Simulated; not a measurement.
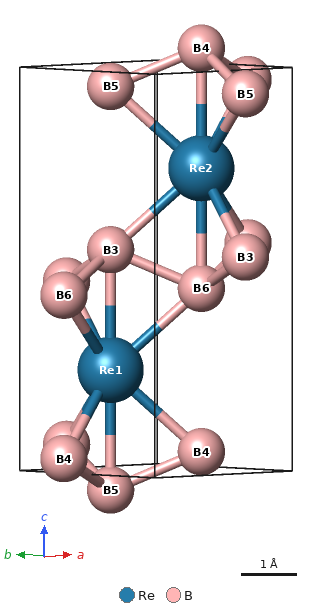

The starting point is crystalline ReB2 (built on the ReB2-type type). A ball-and-stick model of the cell of the calculation, seen from a free direction.

All numbers below come from DFT PBE, scalar-relativistic, plane waves, PAW. Set-up: plane-wave cutoff 420 eV; k-point mesh 12 × 12 × 4; occupations gaussian; smearing width 0.05 eV; no spin polarisation.

The variant: The cell is strained by −1.0 % along c and none across it (volume −1.0 %), the atoms keeping their fractional coordinates. No relaxation follows.

The input:
```yaml
crystal:
  lattice:
    - [2.9093653917, 0.0, 0.0]
    - [-1.4546826959, 2.5195843381, 0.0]
    - [0.0, 0.0, 7.4238694465]
  atoms:
    - { symbol: Re, position: [0.3333333333, 0.6666666667, 0.25] }
    - { symbol: Re, position: [0.6666666667, 0.3333333333, 0.75] }
    - { symbol: B, position: [0.3333333333, 0.6666666667, 0.5475892739] }
    - { symbol: B, position: [0.6666666667, 0.3333333333, 0.0475892739] }
    - { symbol: B, position: [0.3333333333, 0.6666666667, 0.9524107261] }
    - { symbol: B, position: [0.6666666667, 0.3333333333, 0.4524107261] }
basis:
  ecutwfc: 420
  ecutrho_ratio: 4
kpoints:
  mp_grid: { grid: [12, 12, 4] }
hamiltonian:
  xc: pbe
scf:
  occupations: { method: gaussian, width: 0.05 }
output:
  forces: true
  stress: true
  eigenvalues: true
```

Command:
```bash
dft run input.yaml --threads 4 --pin off --max-ram 7168MiB --backend cpu --events-out ev --progress --plain --runs-dir out
```

What does the calculation give for the changed structure?

It costs 3.0 meV per atom. The pressure goes from 0.0 to 4.4 GPa. The principal stresses (compression positive) are 10.8 GPa along c and 1.2 GPa across it. The largest forces, 0.057 eV/Å, act on B3, B4, B5 and B6; on B4 it points along +c. Some distances before and after: B–Re 2.232 → 2.209 Å, B–Re 2.264 → 2.254 Å. The space group stays P6_3/mmc (No. 194).

Wall-clock times with 6 atoms in the input: PBE single point, 1 s; PBE cell relaxation, 7.2 s. They ran on 4 threads of Arm Neoverse V2. Each time covers all that its run computed. The hosts were shared, so the times are rough. The program was a development build.
